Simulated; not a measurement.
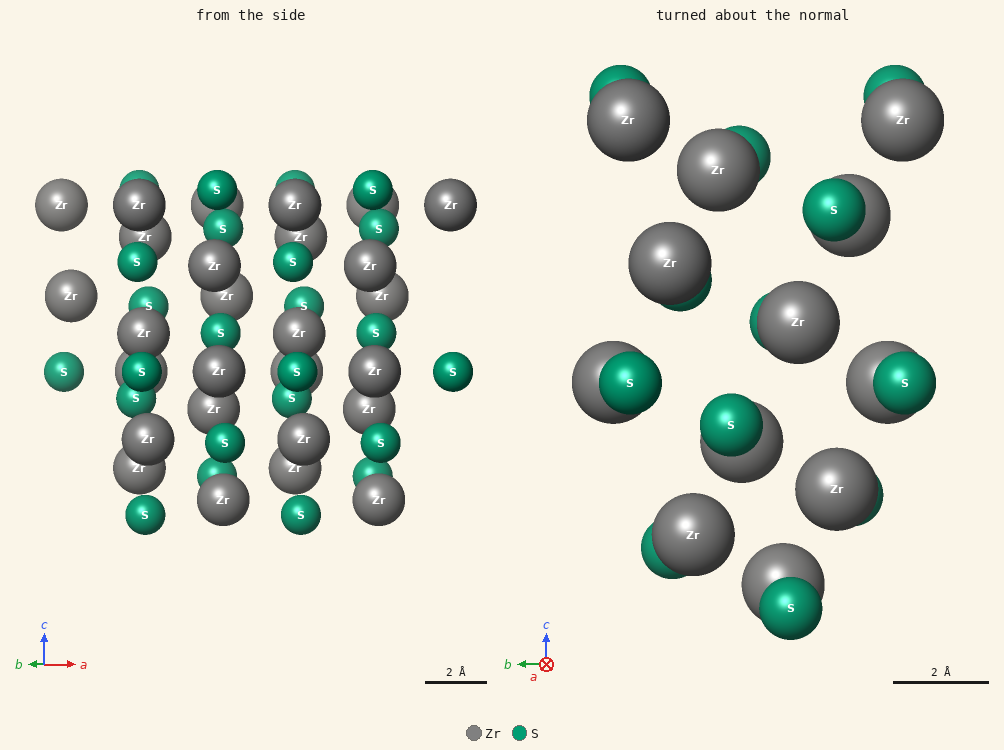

A spheres-only picture of a periodic slab, seen from the side and turned about the normal. The surface normal points up in side views; the vacuum is left out. 2×1 cells are drawn in the plane, with atoms at the edges repeated.

The cell holds 10 Zr, 10 S. The slab was cut from bulk ZrS (Fm-3m).

Q: How thick is it?

A: About 11 Å from the lowest to the highest atom.

Q: What is the orientation of the surface?

A: (2 1 0).

Method used: unnamed code, DFT PBEsol, scalar-relativistic, plane waves, PAW. It ran with a cutoff energy of 420 eV, 8×6×1 k-mesh, Gaussian smearing of 0.1 eV, no spin polarisation.

Q: Give the work function of each face.

A: 3.27 eV on both faces.

The model was built from a structure based on an entry of the Crystallography Open Database, from which, or from its relaxed cell, a slab was cut. The atoms were relaxed in a fixed cell with DFT PBEsol, scalar-relativistic, plane waves, PAW.

The PBEsol relaxation behind this (20 atoms in its input) needed 63 min of wall time on 2 threads of Arm Neoverse V1, with a peak memory of 2.3 GiB. The host was shared, and the program was a development build.
